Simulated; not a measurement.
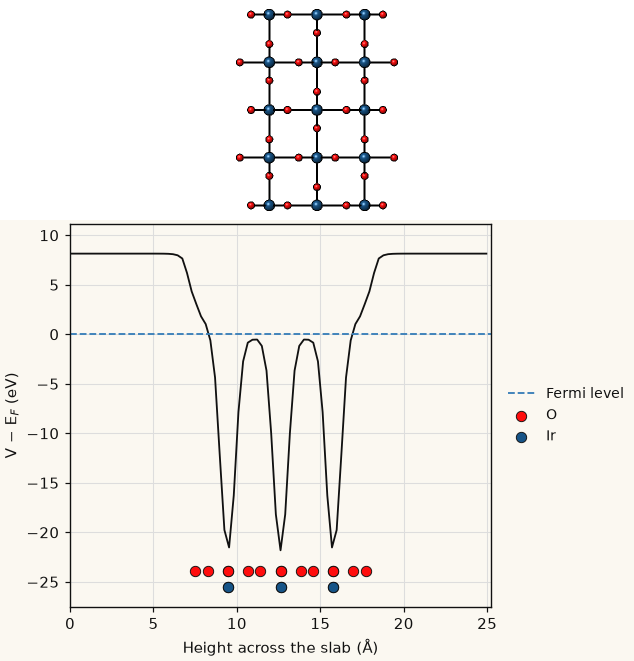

Plane-averaged electrostatic potential energy of an electron across the slab; circles at the bottom mark the heights of the atoms. The structure is drawn too.

Input of the run:

```
crystal:
  lattice:
    - [3.1535737111, 0.0, 0.0]
    - [0.0, 6.3236398647, 0.0]
    - [0.0, 0.0, 25.2288916615]
  atoms:
    - { symbol: O, position: [0.0, 0.5, 0.2972782198] }
    - { symbol: O, position: [0.0, 0.0, 0.3267456999] }
    - { symbol: Ir, position: [0.0, 0.5, 0.3746746399] }
    - { symbol: Ir, position: [0.5, 0.0, 0.3746746399] }
    - { symbol: O, position: [0.5, 0.3087819579, 0.3746746399] }
    - { symbol: O, position: [0.5, 0.6912180421, 0.3746746399] }
    - { symbol: O, position: [0.0, 0.0, 0.4226035799] }
    - { symbol: O, position: [0.0, 0.5, 0.45207106] }
    - { symbol: Ir, position: [0.0, 0.0, 0.5] }
    - { symbol: Ir, position: [0.5, 0.5, 0.5] }
    - { symbol: O, position: [0.5, 0.8087819579, 0.5] }
    - { symbol: O, position: [0.5, 0.1912180421, 0.5] }
    - { symbol: O, position: [0.0, 0.5, 0.54792894] }
    - { symbol: O, position: [0.0, 0.0, 0.5773964201] }
    - { symbol: Ir, position: [0.0, 0.5, 0.6253253601] }
    - { symbol: Ir, position: [0.5, 0.0, 0.6253253601] }
    - { symbol: O, position: [0.5, 0.3087819579, 0.6253253601] }
    - { symbol: O, position: [0.5, 0.6912180421, 0.6253253601] }
    - { symbol: O, position: [0.0, 0.0, 0.6732543001] }
    - { symbol: O, position: [0.0, 0.5, 0.7027217802] }
basis:
  ecutwfc: 420
kpoints:
  mp_grid: { grid: [11, 6, 1] }
hamiltonian:
  xc: pbesol
scf:
  occupations: { method: gaussian, width: 0.1 }
  mixing: { beta: 0.02 }
  max_iter: 71
output:
  forces: true
  stress: true
  eigenvalues: true
efield:
  axis: 3
  dipole_correction: true
  ramp_width: 0.04
```

Run as:
```bash
dft run input.yaml --threads 2 --pin off --max-ram 5120MiB --backend cpu --events-out ev --progress --plain --runs-dir out
```

Question: What is the work function?

Answer: The work function is 8.14 eV on the top face and 8.15 eV on the bottom face. The two vacuum levels nearly agree, so the slab has next to no dipole along its normal.

Question: How thick are slab and vacuum?

Answer: The outermost atoms are 10.2 Å apart, which leaves 15.0 Å of vacuum in a cell 25.2 Å high.

The atoms aren't at rest in this cell (largest force 5.7 eV/Å), so the relaxed material can differ. Spin-orbit coupling is left out, which matters for Ir.

Run time: the PBEsol single point behind this (20 atoms in its input) needed 44 s of wall time on 2 threads of Intel Xeon 6975P-C (Granite Rapids), with a peak memory of 1.5 GiB. The host was shared, so the time is rough. The program was a development build.
